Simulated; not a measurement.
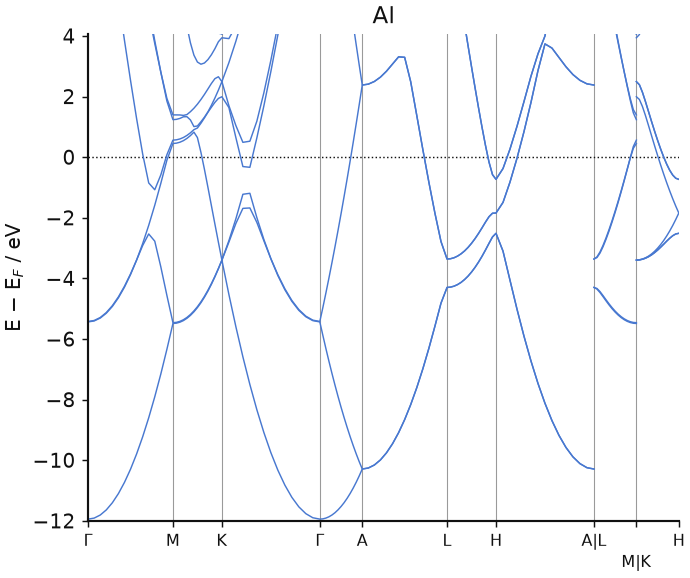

Band structure. Energies are counted from the Fermi level.

Which Bravais lattice do the labels of the path belong to?

Answer. A hexagonal (primitive) lattice: the path Γ–M–K–Γ–A–L–H–A|L–M|K–H runs through the special points of its Brillouin zone.

System: hcp Al, space group P6_3/mmc (No. 194), 2 atoms in the cell.

```cif
data_structure
_symmetry_space_group_name_H-M 'P 1'
_symmetry_Int_Tables_number 1
_cell_length_a 2.8125
_cell_length_b 2.8125
_cell_length_c 4.8669
_cell_angle_alpha 90.000
_cell_angle_beta 90.000
_cell_angle_gamma 120.000
_cell_volume 33.34
loop_
_atom_site_label
_atom_site_type_symbol
_atom_site_fract_x
_atom_site_fract_y
_atom_site_fract_z
_atom_site_occupancy
Al1 Al 0.33333 0.66667 0.25000 1
Al2 Al 0.66667 0.33333 0.75000 1
```

Computed with an electronic-structure code: r2SCAN, built-in PAW, no spin polarisation, no spin-orbit coupling, 6×6×3 k mesh, 500 eV cutoff, Fermi-Dirac smearing of 0.05 eV.

Does this material conduct, going by its bands?

Answer. A metal: bands cross the Fermi level along this path.

The k mesh is coarse (spacing up to 0.43 Å⁻¹), so the values aren't converged. The PAW data sets were made with another functional. This isn't the form of Al at room conditions, which is fcc. Bands are joined in order of energy, so crossings between the computed points show as kinks or gaps.

The r2SCAN band structure behind this (2 atoms in its input) needed 1.5 s of wall time on 2 threads of Arm Neoverse V1, with a peak memory of 0.35 GiB. Command: `dft run input.yaml --threads 2 --pin off --max-ram 5632MiB --backend cpu --events-out ev --progress --plain --runs-dir out`. The host was shared, so the time is rough. The program was a development build.
